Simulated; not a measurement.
Take the following structure.

```cif
data_structure
_symmetry_space_group_name_H-M 'C m'
_symmetry_Int_Tables_number 8
_cell_length_a 5.4667
_cell_length_b 3.0348
_cell_length_c 6.1130
_cell_angle_alpha 90.000
_cell_angle_beta 107.343
_cell_angle_gamma 90.000
_cell_volume 96.81
loop_
_atom_site_label
_atom_site_type_symbol
_atom_site_symmetry_multiplicity
_atom_site_Wyckoff_symbol
_atom_site_fract_x
_atom_site_fract_y
_atom_site_fract_z
_atom_site_occupancy
Al1 Al 2 a 0.19295 0.00000 0.57885 1
Al2 Al 2 a 0.69319 0.00000 0.07956 1
O1 O 2 a 0.02820 0.00000 0.08459 1
O2 O 2 a 0.08213 0.50000 0.74638 1
O3 O 2 a 0.80654 0.00000 0.41962 1
```

Question: Before looking at a picture, describe the arrangement of atoms.

Answer: It has the composition Al2O3. The atoms follow space group Cm (No. 8); the Bravais lattice is base-centred monoclinic. With Z = 2, the cell contains 4 Al, 6 O. Al takes two kinds of site: 2a with six O in a distorted octahedral arrangement at 2.00 to 2.07 Å; 2a with five O in a distorted trigonal bipyramidal arrangement at 1.77 to 1.98 Å. O takes three kinds of site: 2a with three Al in a trigonal planar arrangement at 1.77 to 1.82 Å; 2a with four Al in a distorted tetrahedral arrangement at 1.94 to 2.07 Å; 2a with four Al in a distorted tetrahedral arrangement at 1.98 to 2.05 Å. The bonds build a three-dimensional framework.

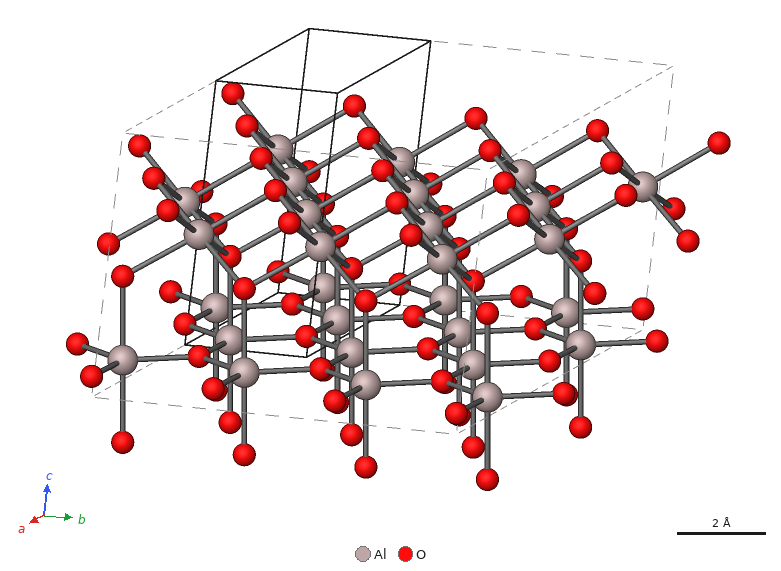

Structure drawing (ball-and-stick), viewed slightly off an axis. A block of 2×3×1 cells is shown, with one conventional unit cell in solid outline. Some atoms of the next cells are drawn as well. Colours: aluminium light grey, oxygen red.

The structure comes from a structure listed in the Materials Project. The cell was then strained or its atoms displaced on purpose. A calculation with the program used it as input.

At this level of theory the cell isn't at rest (stretched, at -8 GPa and force components up to 0.7 eV/Å), so its distances can differ from those at equilibrium, the more so the softer the solid.

Cost: the PBE single point behind this (5 atoms in its input) took 58 s of wall time on one thread of Arm Neoverse N1, with a peak memory of 0.63 GiB. The command was `dft run input.yaml --threads 1 --pin off --max-ram 2560MiB --backend cpu --events-out ev --progress --plain --runs-dir out`. The host was shared, and the program was a development build.
